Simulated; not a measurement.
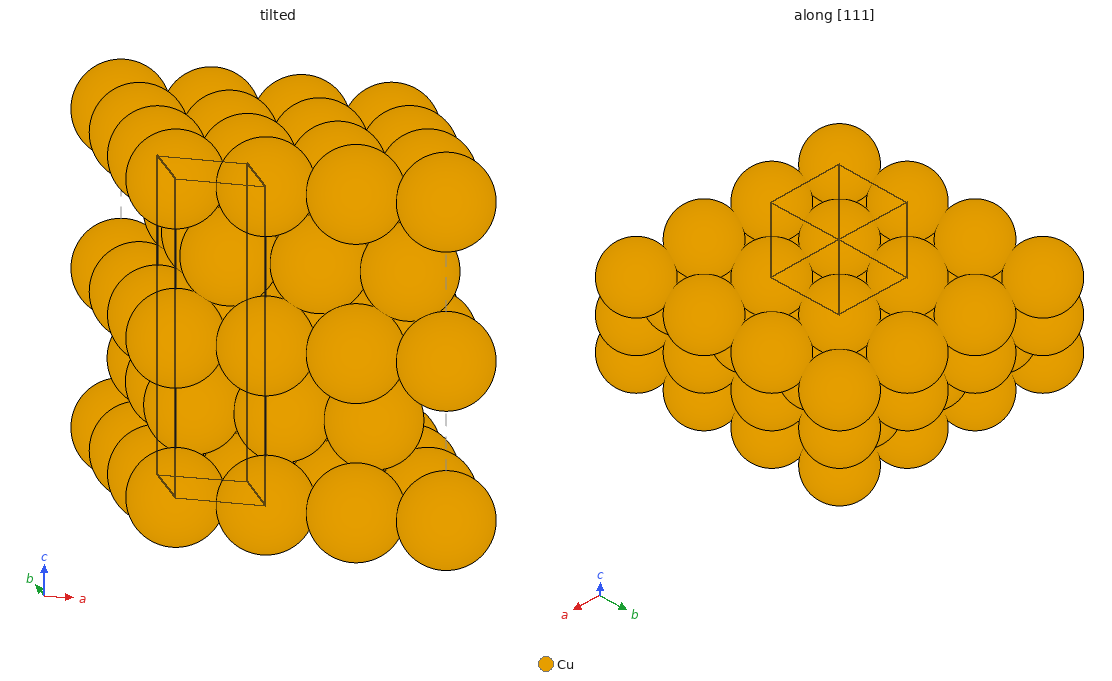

Space-filling representation of a periodic structure, projected slightly off an axis and along [111]. Solid lines give the conventional unit cell, repeated here 3×3×1 times. Cell: a = 2.495 Å, b = 2.495 Å, c = 8.606 Å, α = 90.00°, β = 90.00°, γ = 120.00°.

- The element is copper.
- It takes space group P6_3/mmc (No. 194) on a primitive hexagonal lattice.
- The arrangement is known as double hexagonal close-packed (α-La type).
- The cell holds four atoms.
- Cu bonds to twelve Cu at about 2.5 to 2.6 Å.

Its origin is a structure listed in the Materials Project. It was relaxed with DFT PBEsol, scalar-relativistic, plane waves, PAW under a constraint or pressure on the cell, so some stress remains.

Time and hardware: the PBEsol cell relaxation behind this (4 atoms in its input) took 70 s of wall time on one thread of AMD EPYC 9R45 (Zen 5), with a peak memory of 1.2 GiB. The host was shared with other jobs. The program was a development build.
